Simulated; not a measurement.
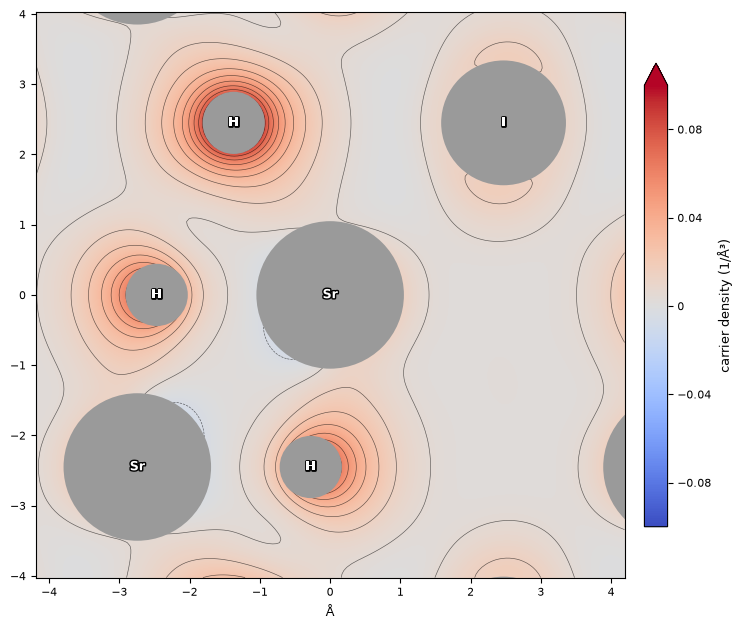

Figure. Sr2H3I. Where the hole sits when 0.5 electron is taken from the 6-atom cell of the calculation (uniform compensating background, atoms fixed); the change of density for each carrier, counted positive where the carrier is: a map on the (110) plane of the conventional cell, with grey discs over the atomic cores. Cores are masked to 1.0 Å (Sr), 0.4 Å (H) and 0.9 Å (I).

Space group P-3m1. The cell comes from a database of computed structures, not from a measurement.

Theory: DFT PBE, scalar-relativistic, plane waves, PAW.

Core electrons are frozen (PAW), so the fields are smoothed inside the atomic spheres.

### Describe the change of density.

Summed over atomic cells sized by the Bader volumes, the hole divides as H about 55 %, I about 25 % and Sr about 20 %; the most favoured element is H, which fills 30 % of the volume. Over the whole cell, outside the cores, it is densest at the edge of the masked core of H. The counter-flow of charge adds up to under 0.1 e for each carrier. These are shares of the net change, screening included; the states that take the carrier can be more concentrated. This is very heavy doping, far beyond the dilute limit.

Run times: 25 s (hole) and 28 s (base cell), on 2 threads of Arm Neoverse N1, with other jobs on the host.
